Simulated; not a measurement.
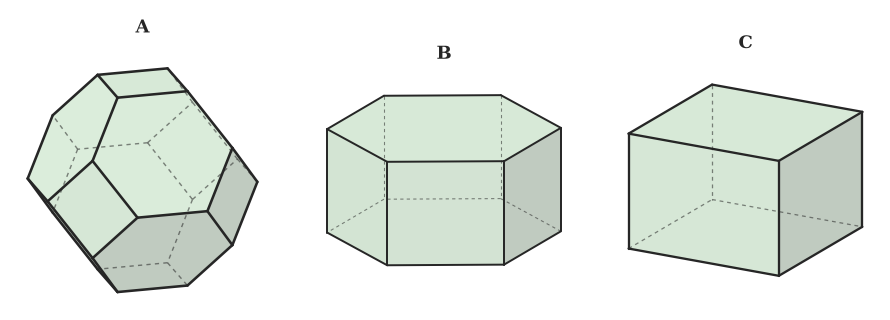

First Brillouin zones computed for the structures below (computed or model cells, partly hypothetical), each scaled to its frame and seen from the same direction (third Cartesian axis up).

> Match each zone to its crystal.
1. Mg, P6₃/mmc, No. 194, a = 3.19 Å, b = 3.19 Å, c = 5.11 Å, α = 90.00°, β = 90.00°, γ = 120.00°
2. TiB, F-43m (No. 216), a = 4.91 Å, b = 4.91 Å, c = 4.91 Å, α = 90.00°, β = 90.00°, γ = 90.00°
3. KRb, P4/mmm (No. 123), a = 4.82 Å, b = 4.82 Å, c = 6.81 Å, α = 90.00°, β = 90.00°, γ = 90.00°

A is 2 (face-centred cubic, a truncated octahedron); B is 1 (primitive hexagonal, a hexagonal prism); C is 3 (primitive tetragonal, a parallelepiped).

Cost: 3 timed runs behind this needed 2.3 to 45 s of wall time each, on 1 to 4 threads of AMD EPYC 9R45 (Zen 5) or Arm Neoverse V2 (where recorded). Some shared hosts; development build.
